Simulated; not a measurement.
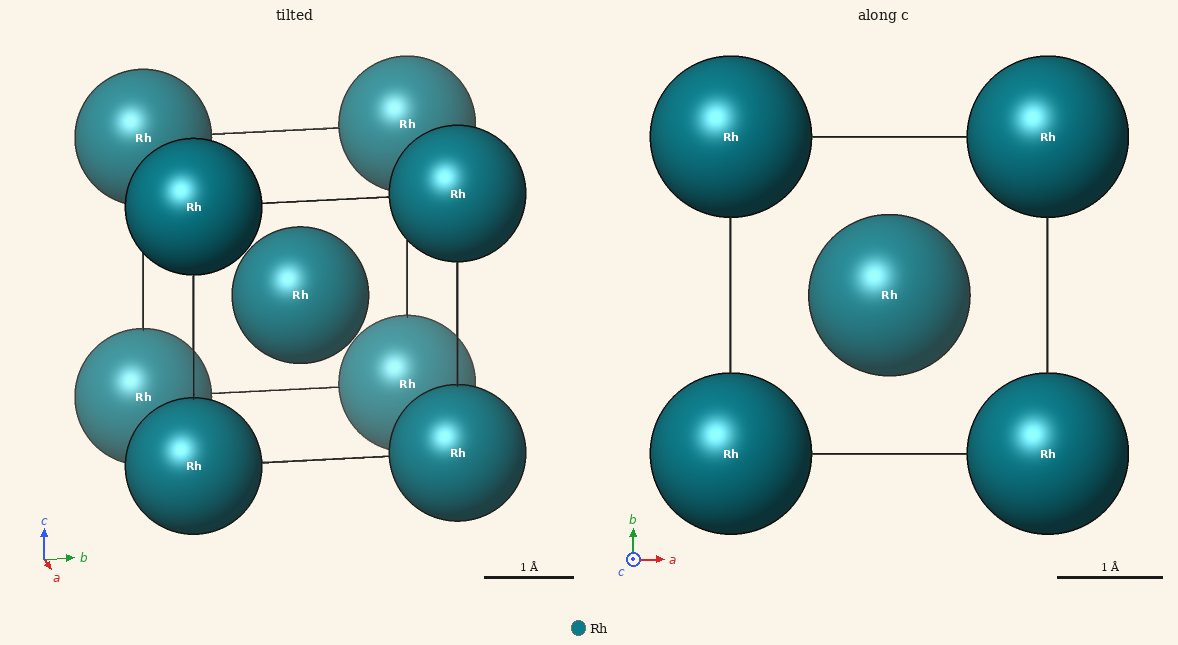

Spheres-only drawing of the structure, looking slightly off an axis and along the c axis. The conventional unit cell is drawn as a box.

### Give the number of atoms in the outlined cell.

2 (rhodium), counting shared atoms by their share.

### Identify the Bravais lattice.

Body-centred cubic.

### Which space group does it belong to?

Im-3m (No. 229), with Rh on 2a.

It goes back to a structure as deposited in the Crystallography Open Database, with elements exchanged, so it need not be a known form of the compound. The cell was then strained or its atoms displaced on purpose. An electronic-structure calculation with the program was run on it.

At this level of theory the cell isn't at rest (compressed, at 12 GPa), so its distances can differ from those at equilibrium, the more so the softer the solid.

The PBE single point behind this took 1.7 s of wall time on one thread (processor not recorded). The program was a development build.
